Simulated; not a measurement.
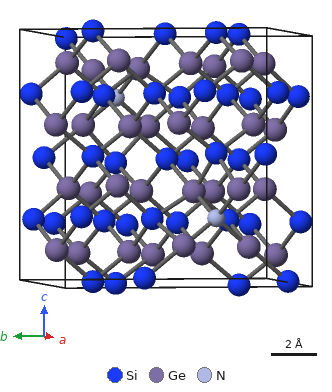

Starting structure of a defect cell of composition Si₁₆Ge₁₆N (cell charge −2). A ball-and-stick model of the conventional cell (2 times the calculation's cell), seen from a free direction. Lengths and directions refer to the drawn axes.

Case: N interstitial, charge -2, atoms relaxed at the host's cell.

Level of theory: DFT PBE, scalar-relativistic, plane waves, PAW.

The input:
```yaml
crystal:
  lattice:
    - [-5.5982405361, 5.5982405361, 5.5982405361]
    - [5.5982405361, -5.5982405361, 5.5982405361]
    - [5.5982405361, 5.5982405361, -5.5982405361]
  atoms:
    - { symbol: Si, position: [0.5, 0.0088534497, 0.5] }
    - { symbol: Si, position: [0.5, 0.2406051525, 0.2406051525], spin: 0.091 }
    - { symbol: Si, position: [0.5, 0.5, 0.0088534497] }
    - { symbol: Si, position: [0.7593948475, 0.7593948475, 0.5], spin: 0.091 }
    - { symbol: Si, position: [0.5, 0.7593948475, 0.7593948475], spin: 0.091 }
    - { symbol: Si, position: [0.75, 0.0, 0.25] }
    - { symbol: Si, position: [0.75, 0.25, 0.0] }
    - { symbol: Si, position: [0.0088534497, 0.5, 0.5] }
    - { symbol: Si, position: [0.7593948475, 0.5, 0.7593948475], spin: 0.091 }
    - { symbol: Si, position: [0.0, 0.75, 0.25] }
    - { symbol: Si, position: [-0.0088534497, -0.0088534497, -0.0088534497] }
    - { symbol: Si, position: [0.2406051525, 0.2406051525, 0.5], spin: 0.091 }
    - { symbol: Si, position: [0.0, 0.25, 0.75] }
    - { symbol: Si, position: [0.2406051525, 0.5, 0.2406051525], spin: 0.091 }
    - { symbol: Si, position: [0.25, 0.75, 0.0] }
    - { symbol: Si, position: [0.25, 0.0, 0.75] }
    - { symbol: Ge, position: [0.7495982127, 0.0044127288, 0.5] }
    - { symbol: Ge, position: [0.7548145162, 0.2504017873, 0.2504017873] }
    - { symbol: Ge, position: [0.7495982127, 0.5, 0.0044127288] }
    - { symbol: Ge, position: [0.0044127288, 0.7495982127, 0.5] }
    - { symbol: Ge, position: [0.7228496158, 0.7228496158, 0.7228496158], spin: 0.091 }
    - { symbol: Ge, position: [-0.0044127288, -0.0044127288, 0.2451854838] }
    - { symbol: Ge, position: [-0.0044127288, 0.2451854838, -0.0044127288] }
    - { symbol: Ge, position: [0.2771503842, 0.5, 0.5], spin: 0.091 }
    - { symbol: Ge, position: [0.0044127288, 0.5, 0.7495982127] }
    - { symbol: Ge, position: [0.2504017873, 0.7548145162, 0.2504017873] }
    - { symbol: Ge, position: [0.2451854838, -0.0044127288, -0.0044127288] }
    - { symbol: Ge, position: [0.5, 0.2771503842, 0.5], spin: 0.091 }
    - { symbol: Ge, position: [0.2504017873, 0.2504017873, 0.7548145162] }
    - { symbol: Ge, position: [0.5, 0.5, 0.2771503842], spin: 0.091 }
    - { symbol: Ge, position: [0.5, 0.7495982127, 0.0044127288] }
    - { symbol: Ge, position: [0.5, 0.0044127288, 0.7495982127] }
    - { symbol: "N", position: [0.5, 0.5, 0.5], spin: 0.091 }
  host:
    lattice:
      - [0.0, 2.7991202681, 2.7991202681]
      - [2.7991202681, 0.0, 2.7991202681]
      - [2.7991202681, 2.7991202681, 0.0]
    atoms:
      - { symbol: Si, position: [0.0, 0.0, 0.0] }
      - { symbol: Ge, position: [0.75, 0.75, 0.75] }
total_charge: -2
basis:
  ecutwfc: 420
  xc_grid: 2
kpoints:
  mp_grid: { grid: [2, 2, 2], shift: [0.5, 0.5, 0.5] }
hamiltonian:
  xc: pbe
scf:
  occupations: { method: gaussian, width: 0.01 }
output:
  forces: true
  stress: false
  eigenvalues: true
  populations: true
  charged_corrections:
    defect_position: [0.5, 0.5, 0.5]
    epsilon: [[15.1563, 0.0, 0.0], [0.0, 15.1563, 0.0], [0.0, 0.0, 15.1563]]
magnetization:
  spin_polarized: true
relax:
  adjacent_minimum: "off"
  f_tol: 0.025
  max_steps: 45
```

Command:
```bash
dft run input.yaml --threads 4 --pin off --max-ram 6144MiB --backend cpu --events-out ev --progress --plain --runs-dir out
```

**Where does the relaxation end?**

The largest moves, 0.038 Å, are those of Ge21, Ge24, Ge28 and Ge30. Ge28 goes along [1 −1 1]. Largest moves by element: Ge 0.038 Å, Si 0.026 Å. N stays in place. The lattice vectors keep their values. Among the contacts that change: Ge21–N33 2.161 → 2.123 Å, Si11–Ge21 2.602 → 2.613 Å, Si11–Ge22 2.435 → 2.439 Å. Bond angles that change, for instance: Ge24–Si12–Ge28 93.6° → 91.4°. After 3 geometry steps the energy has fallen by 18.0 meV per cell of the calculation. The largest force component goes from 0.081 to 0.022 eV/Å.

Step by step:

| step | E − E(0), meV/atom | largest force component, eV/Å |
| --- | --- | --- |
| 0 | 0.00 | 0.0813 |
| 1 | -0.38 | 0.0672 |
| 2 | -0.52 | 0.0301 |
| 3 | -0.55 | 0.0221 |

Limits of the set-up: the cell is charged, on a uniform background, and energies carry no finite-size correction.

Time and hardware: the PBE relaxation behind this (33 atoms in its input) needed 1.9 min of wall time on 4 threads (processor not recorded). The program was a development build.
